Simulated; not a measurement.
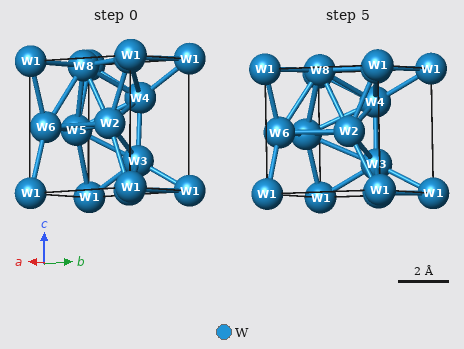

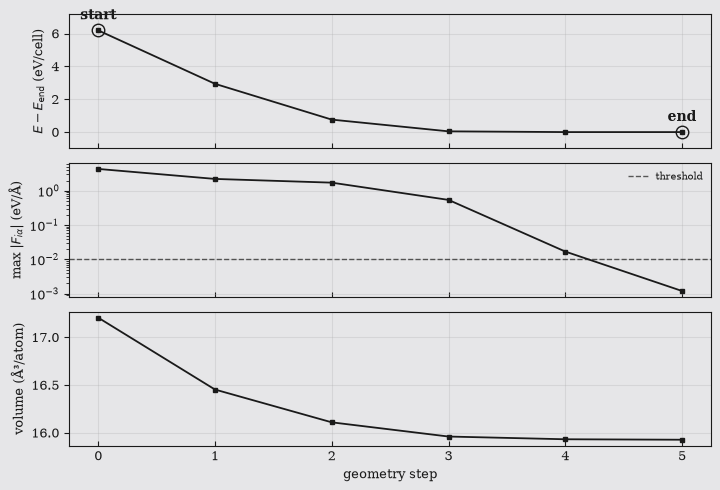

First and last geometry of a relaxation of crystalline W (set up in P1), with the history of the run. A ball-and-stick model of the cell of the calculation, seen from a free direction.

Case: all atoms moved at random, sigma 0.15 Å for each component, cell strained at random, sigma 0.1; relaxed back.

Method: DFT PBEsol, scalar-relativistic, plane waves, PAW.

The input:
```yaml
crystal:
  lattice:
    - [5.73398841, 0.0835637944, -0.003766273]
    - [0.0835637944, 4.5111189464, 0.1095315005]
    - [-0.003766273, 0.1095315005, 5.3252501402]
  atoms:
    - { symbol: W, position: [-0.0021554392, 0.0073973518, 0.0020281196] }
    - { symbol: W, position: [0.4505148667, 0.4732887377, 0.524774921] }
    - { symbol: W, position: [0.0268120336, 0.5084284354, 0.2509097394] }
    - { symbol: W, position: [0.0091394793, 0.5216270721, 0.7297029364] }
    - { symbol: W, position: [0.2600676468, 0.0319726543, 0.5019246251] }
    - { symbol: W, position: [0.7703765674, 0.0242254511, 0.5086594072] }
    - { symbol: W, position: [0.532447874, 0.7189070968, 0.0069362794] }
    - { symbol: W, position: [0.4527969714, 0.2141532008, -0.0249360281] }
basis:
  ecutwfc: 420
kpoints:
  mp_grid: { grid: [8, 8, 8] }
hamiltonian:
  xc: pbesol
scf:
  occupations: { method: gaussian, width: 0.15 }
output:
  forces: true
  stress: true
  eigenvalues: true
relax:
  adjacent_minimum: "off"
  f_tol: 0.01
  max_steps: 80
  cell: { stress_tol: 0.1 }
```

Command:
```bash
dft run input.yaml --threads 2 --pin off --max-ram 5120MiB --backend cpu --events-out ev --progress --plain --runs-dir out
```

Question: Read the history and describe the run.

Answer: The run was cut off at its time limit before the program reported convergence, but its last step already meets the force threshold: the largest component is 0.0012 eV/Å against 0.01 eV/Å. The pressure is within 0.02 GPa of its target. The largest move relative to the cell is that of W8, 0.32 Å roughly along [2 2 1]. Cell: a 5.735 → 5.033 Å (−12.2 %), b 4.513 → 5.031 Å (+11.5 %), c 5.326 → 5.032 Å (−5.5 %), α 87.4° → 90.0°, γ 88.1° → 90.0°. Volume −7.4 %. Near-neighbour distances that change, for instance: W3–W8 3.900 → 3.082 Å, W2–W3 3.619 → 2.813 Å, W4–W8 3.735 → 3.082 Å, W2–W4 3.400 → 2.813 Å. New near contacts form: W3–W8 (3.90 → 3.08 Å). The space group (tolerance 0.01 Å) goes from P1 (No. 1) to Pm-3n (No. 223). After 5 geometry steps the energy has fallen by 6.191 eV per cell of the calculation. The largest force component goes from 4.3 to 0.0012 eV/Å. The pressure goes from −2.79 to −0.02 GPa. The run took 12 min on 2 threads of Arm Neoverse V2, on a shared host, peak memory 1.7 GiB.

```csv
step,"E − E(0), meV/atom","largest force component, eV/Å","pressure, GPa","volume, Å³/atom"
0,0.00,4.3471,-2.79,17.205
1,-406.60,2.2252,-1.57,16.452
2,-679.02,1.7325,-1.24,16.109
3,-768.23,0.5449,-0.57,15.960
4,-773.91,0.0170,-0.11,15.932
5,-773.93,0.0012,-0.02,15.927
```
